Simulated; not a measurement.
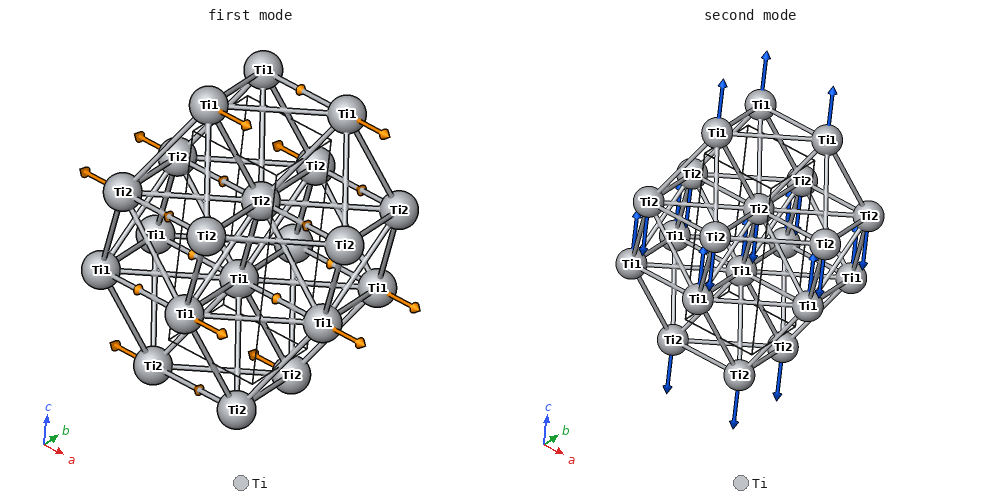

The system is Ti (P6_3/mmc, No. 194; 2 atoms in the cell); the picture shows the reference structure; its two panels give the patterns of the first and the second mode as arrows. 
- The energy is mapped over two normal modes frozen in (zone-centre modes of the 2-atom cell of this scan).
- The first coordinate is: amplitude of mode 4 (125 cm⁻¹), largest displacement; the second: amplitude of mode 6 (195 cm⁻¹), largest displacement.
- Nothing is relaxed (the cell and all other modes fixed).
- Grid: 7 × 7 points; 16 points were computed and 33 follow by symmetry.
- Points are written as (first, second).
- Energies: meV per cell, counted from the lowest grid point.
- Theory: DFT PBEsol, scalar-relativistic, plane waves, PAW. Settings: cutoff 520 eV, k-mesh 18×18×10 in the order of the run's cell vectors, gaussian smearing 0.15 eV, no spin polarisation.

Its coordinates:

```yaml
crystal:
  lattice:
    - [2.90019, 0.00000, 0.00000]
    - [-1.45009, 2.51164, 0.00000]
    - [0.00000, 0.00000, 4.59081]
  atoms:
    - { symbol: Ti, position: [0.33333, 0.66667, 0.25000] }
    - { symbol: Ti, position: [0.66667, 0.33333, 0.75000] }
```

The input of one point:

```yaml
crystal:
  lattice:
    - [2.9001878204, 0.0, 0.0]
    - [-1.4500939102, 2.5116363282, 0.0]
    - [0.0, 0.0, 4.5908109184]
  atoms:
    - { symbol: Ti, position: [0.3333333333, 0.6666666667, 0.25] }
    - { symbol: Ti, position: [0.6666666667, 0.3333333333, 0.75] }
basis:
  ecutwfc: 520.0
kpoints:
  mp_grid: { grid: [18, 18, 10] }
hamiltonian:
  xc: pbesol
  pseudopotentials: { kind: paw, paw: { folder: soft_1 } }
scf:
  occupations: { method: gaussian, width: 0.15 }
output:
  forces: true
  stress: true
  eigenvalues: true
```

Range: amplitude of mode 4 (125 cm⁻¹), largest displacement from −0.234 to 0.234 Å; amplitude of mode 6 (195 cm⁻¹), largest displacement from −0.149 to 0.149 Å.

> What will the energy surface look like?

The lowest grid point is at (0.000 Å, 0.000 Å). No other kind of well shows on this grid. The highest grid point, (−0.234 Å, −0.149 Å), lies 323 meV above the lowest.

```
second ↓, first →  −0.234  −0.156  −0.078  0.000  0.078  0.156  0.234
            0.149     323     272     240    230    240    272    323
            0.099     195     141     102     89    102    141    195
            0.050     133      76      34     19     34     76    133
            0.000     116      59      16      0     16     59    116
           −0.050     133      76      34     19     34     76    133
           −0.099     195     141     102     89    102    141    195
           −0.149     323     272     240    230    240    272    323
```

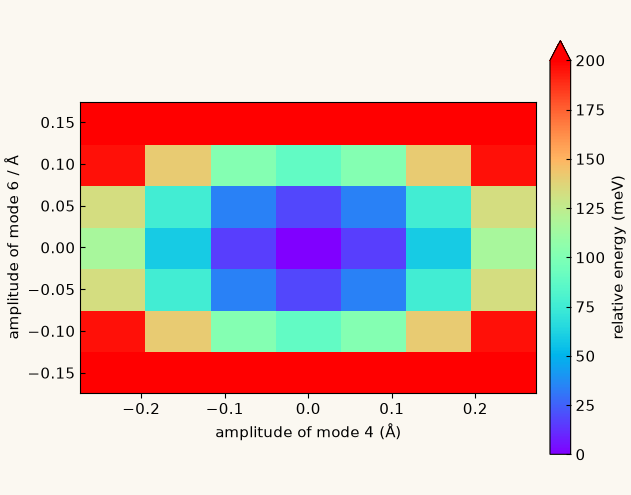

The picture shows one coloured cell a grid point, one colour for all values above the top of the scale.

Each point was launched as `dft run input.yaml --threads 1 --pin off --max-ram 2048MiB --backend cpu --events-out ev --progress --plain --runs-dir out`. Time for the 16 points that were run: 22 min on 1 thread of Arm Neoverse N1, with other jobs on the host.
